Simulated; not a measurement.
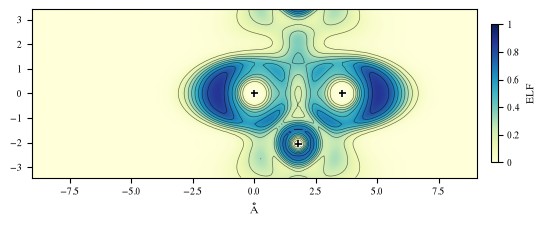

The ELF on a plane through atoms (crosses mark nuclei in the plane).

The calculation used DFT, PBE, plane waves, PAW.

Candidates:
A. Te2W, a = 3.55 Å, b = 3.55 Å, c = 17.39 Å, α = 90.00°, β = 90.00°, γ = 120.00°. Space group P-6m2; a cell that goes back to a database of computed crystals (as listed there, or changed since), not necessarily the ambient phase; started from the database structure prototype, which need not be the ambient phase; changed on purpose from its base cell (hydrostatic strain +0.4%); not relaxed (largest force 0.3 eV/Å).
B. YHSe, a = 3.79 Å, b = 3.92 Å, c = 3.84 Å, α = 90.00°, β = 118.68°, γ = 90.00°. Space group Pm; a cell that goes back to a database of computed crystals (as listed there, or changed since), not necessarily the ambient phase; started from the database structure prototype, which need not be the ambient phase; changed on purpose from its base cell (shear xy strain +3.1%).

> Which system is this?

Candidate A: Te2W on the (110) plane of the conventional cell, which holds Te and W. Te–W (2.72 Å): the ELF peaks at about 0.65 between the atoms.

Of two timed runs behind this (PBE single point; inputs of 3 atoms), the shorter needed 9 s of wall time and the longer 14 s, on 4 threads of Arm Neoverse N1. Launch command: `dft run input.yaml --threads 4 --pin off --max-ram 3686MiB --backend cpu --events-out ev --progress --plain --runs-dir out`. The hosts were shared, and the program was a development build.
